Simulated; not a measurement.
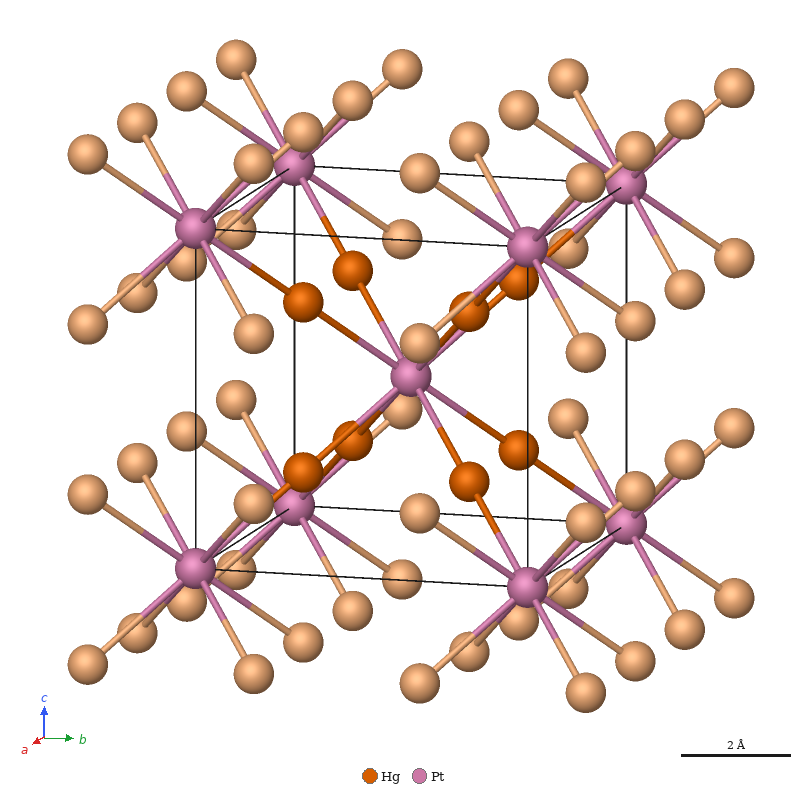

An orthographic ball-and-stick view of the structure, slightly off an axis. The parallelepiped is the conventional unit cell. Atoms outside the box are added where they are bonded to one inside, in fainter colours.

Hg4Pt, space group Im-3m (No. 229), a = 6.368 Å, b = 6.368 Å, c = 6.368 Å, α = 90.00°, β = 90.00°, γ = 90.00°. Starting structure: a structure as deposited in the Crystallography Open Database. Earlier steps of the study may have refined or changed the cell and positions. It went into a calculation with the program.

This one geometry was computed with an electronic-structure code (DFT, plane waves, PAW) at four levels of theory: r2SCAN, PBE, LDA and PBE with spin-orbit coupling.

Which level gives the highest pressure at this volume, and what does that say about its equilibrium volume?

Highest: PBE (0.0 GPa), which points to the largest equilibrium volume. Lowest, with the smallest volume: LDA (-7.0 GPa). Levels within 0.5 GPa of each other can't be told apart.

How does the band gap change with the level of theory?

All levels give a metal.

Collect the results in a table.

| level | cutoff (eV) | k-mesh of the run's cell | gap (eV) | pressure (GPa) |
| --- | --- | --- | --- | --- |
| r2SCAN | 500 | 8×8×8 | metal | -2.7 |
| PBE | 420 | 8×8×8 | metal | 0.0 |
| LDA | 420 | 8×8×8 | metal | -7.0 |
| PBE with spin-orbit coupling | 420 | 8×8×8 | metal | -1.1 |

Gaps are taken on the k-mesh, the band path or extra points of each run.

Wall times with 5 atoms in the input: LDA single point, 40 s; r2SCAN single point, 55 s; PBE single point, 60 s; PBE single point with spin-orbit coupling, 1.9 min. They ran on one thread of Arm Neoverse V2 (where recorded). The times give a sense of scale, and aren't a controlled comparison. Some hosts were shared, so the times are rough. The program was a development build.
